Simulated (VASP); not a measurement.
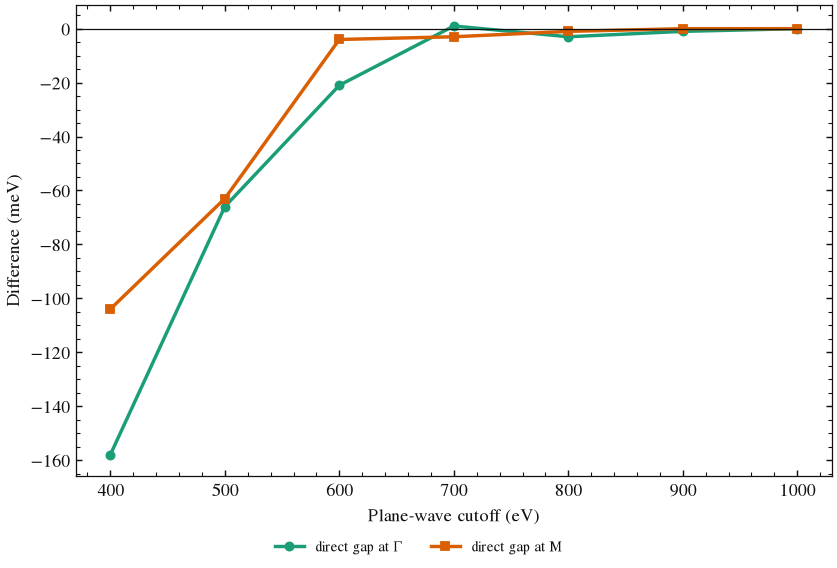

Gaps of WO3, space group P1 (No. 1), 8 atoms in the cell, atoms moved at random, drawn with an rms of 0.02 Å (a = 5.30 Å, b = 5.30 Å, c = 3.93 Å, α = 90.00°, β = 90.00°, γ = 90.00°) as the plane-wave cutoff is raised, all else fixed. The plot shows differences from the last run. In reduced coordinates of the cell that was run, M is (0.5, 0.5, 0). The cell is at 5 GPa in r2SCAN. Method: r2SCAN, VASP PAW PBE potentials, release 64 (W_sv, O_h), no spin polarisation, no spin-orbit coupling, 4×4×5 k mesh, Gaussian smearing of 0.02 eV (VASP 6.6.1).

How well are these gaps converged with the plane-wave cutoff?

The direct gap at Γ starts −158 meV from the last run and stays within 10 meV of it from 700 eV on. The direct gap at M starts −104 meV from the last run and stays within 10 meV of it from 600 eV on.

```csv
plane-wave cutoff,direct gap at Γ (eV),direct gap at M (eV)
400 eV,0.807,3.522
500 eV,0.899,3.563
600 eV,0.944,3.622
700 eV,0.966,3.623
800 eV,0.962,3.625
900 eV,0.964,3.626
1000 eV,0.965,3.626
```

The PAW data sets were made with another functional. The cell was measured hot, at 1200 K. Spin-orbit coupling is left out, which matters for W. LDA, GGA and most meta-GGA functionals understate gaps.

Cost: 7 timed runs behind this (r2SCAN single point; inputs of 8 atoms) needed 3.6 to 17 min of wall time each (median 9.6 min), on one MPI rank of Intel Xeon 6975P-C (Granite Rapids). Launch command: `mpirun -np 1 vasp_std > vasp.out`. The hosts were shared with other jobs, which can slow a run.
